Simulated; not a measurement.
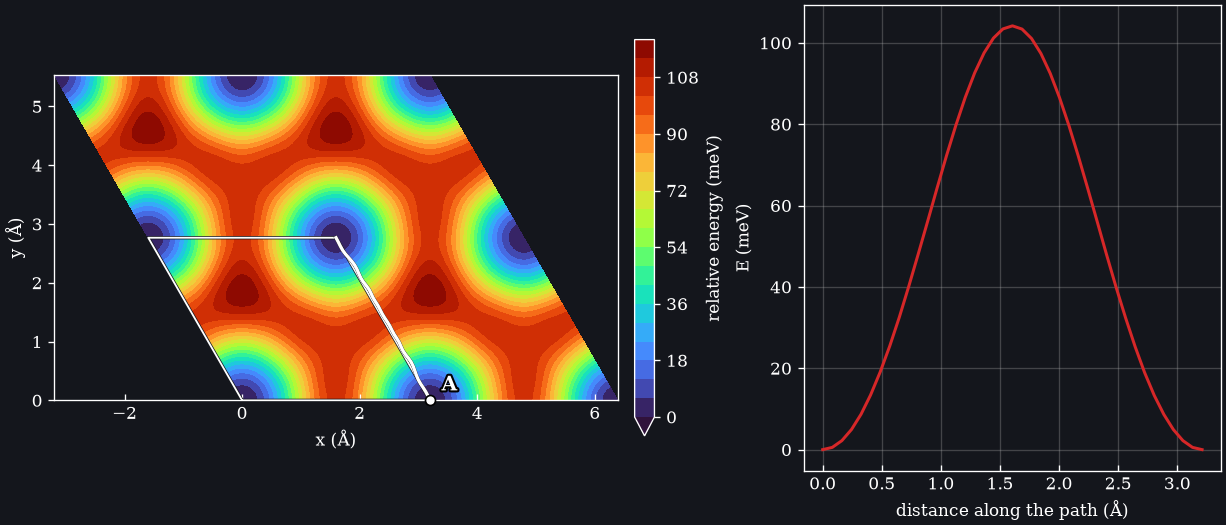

Cu on a GaN(111) slab cut from the F-43m phase, its upper half relaxed before the scan (16 atoms of substrate and one adsorbate in a 2 × 2 cell). Cu is moved over the surface cell at a fixed height above a rigid substrate; the origin of the map has the adsorbate above N9; the height is held at 2.50 Å. Places are given modulo a cell vector. The map is drawn in real space over the plane of the surface. Grid: 6 × 6 points; 10 points were computed and 26 follow by symmetry. Places are given in fractions of the 1 × 1 surface cell. Energies are in meV, from the lowest grid point. At a fixed height the lowest place need not be the adsorption site. The calculation used DFT PBE+D3(BJ), scalar-relativistic, plane waves, PAW. Settings: cutoff 420 eV, k-mesh 6×6×1, gaussian smearing 0.05 eV, spin-polarised.

The picture shows filled contours, a line along the lowest path, the outline of one cell of the 2 × 2 shown, the energy along the path at the right, the start A. Between grid points the surface is interpolated.

Q: Describe the path and its barrier.

A: The easiest path leads from the well at the top site over a surface N atom, (0/6, 0/6) of the cell vectors to its copy one period on. Its highest point lies about 104 meV above the bottom of the first well on the interpolated surface, at (0/6, 3/6) of the cell vectors [nearest 1 Ga at 2.73 Å]. This is the barrier on the constrained surface; relaxing the other coordinates would change it.

PAW datasets: the set soft_1.

Run time: the run behind this (17 atoms in its input) took 23 min (wall time) on 4 threads of Arm Neoverse V1. Launch command: `dft run input.yaml --threads 4 --pin off --max-ram 12288MiB --backend cpu --events-out ev --progress --plain --runs-dir out`. The host was shared, and the program was a development build.
